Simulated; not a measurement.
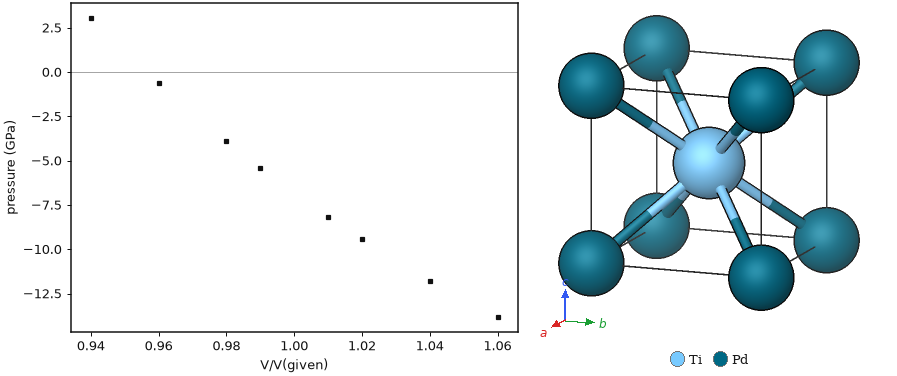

The plot gives the computed pressure against V/V(given) for TiPd, space group Pm-3m (No. 221). The conventional cell is drawn beside the plot.

Cell as given: a = 3.180 Å, b = 3.180 Å, c = 3.180 Å, α = 90.00°, β = 90.00°, γ = 90.00°; 2 atoms.

Method: periodic Kohn-Sham DFT of a crystal at fixed atoms, scaled to the stated factor times the given cell; pressure positive in compression. Level: PBEsol.

| setting | value |
| --- | --- |
| method | all-electron PAW |
| relativity | scalar |
| k mesh | 13×13×13 |
| occupations | Fermi–Dirac |
| smearing width | 0.08 eV |
| nucleus | Gaussian |

V(given) is 16.08 Å³/atom.

**What does the pressure do across the range?**

It falls from 3.1 GPa at V/V(given) 0.94 to −13.8 GPa at 1.06, and changes sign near 0.96.

**What does the calculation give for the volume at zero pressure from a fit of the pressures?**

15.4 Å³/atom.

The computed values:

```json
{"V/V(given)": "0.94", "pressure (GPa)": "3.1"}
{"V/V(given)": "0.96", "pressure (GPa)": "-0.6"}
{"V/V(given)": "0.98", "pressure (GPa)": "-3.9"}
{"V/V(given)": "0.99", "pressure (GPa)": "-5.4"}
{"V/V(given)": "1.01", "pressure (GPa)": "-8.2"}
{"V/V(given)": "1.02", "pressure (GPa)": "-9.4"}
{"V/V(given)": "1.04", "pressure (GPa)": "-11.8"}
{"V/V(given)": "1.06", "pressure (GPa)": "-13.8"}
```

Cost: 7 timed runs behind this (inputs of 2 atoms) took 7.8 to 12 s of wall time each (median 8.1 s), on one thread of Intel Xeon Platinum 8488C (Sapphire Rapids). Launch command: `dft run input.yaml --threads 1 --pin off --max-ram 3072MiB --backend cpu --events-out ev --progress --plain --runs-dir out`. The hosts were shared, so the times are rough. The program was a development build.
